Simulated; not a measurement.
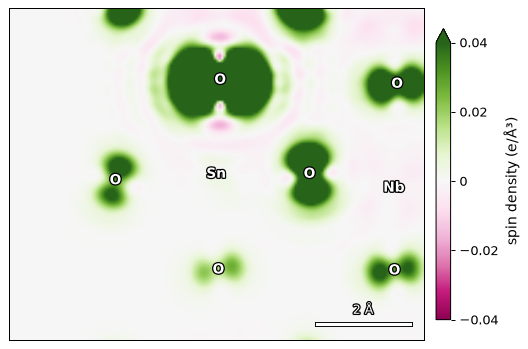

Sn on a niobium site in Nb2O5 (42-site supercell, relaxed). Spin density (up less down): a map on a plane through the defect site (centre) and two of its neighbours; periodic copies of the defect may show near the edges.

Host space group C2/m; k mesh 2×2×1, Gaussian smearing of 0.05 eV; spin-polarised. The host cell comes from a database of computed structures, not from a measurement. Periodic copies of the defect are only 7.8 Å apart, so its states may overlap. The defect started at one place with small seeded moments; other sites and spin states weren't tried.

Computed with DFT PBE, scalar-relativistic, plane waves, PAW.

Core electrons are frozen (PAW), so the fields are smoothed inside the atomic spheres.

### How large is the moment, and where does it sit?

The supercell carries 1.0 μB.
The unpaired spin is localised: about 85 % of it stands above the even share that like atoms far from the site hold, and about 75 % lies on the seven atoms within 2.2 Å of the site, out of 42. The largest shares are on one O atom 2.0 Å from the site (65 %), one O atom 4.3 Å from the site (15 %) and one O atom 2.0 Å from the site (under 10 %).
Shares are sums over atomic cells sized by the Bader volumes.

Run times: 2.1 min (neutral defect) and 7.3 s (perfect supercell), on 4 threads of Arm Neoverse V2, on a shared host.
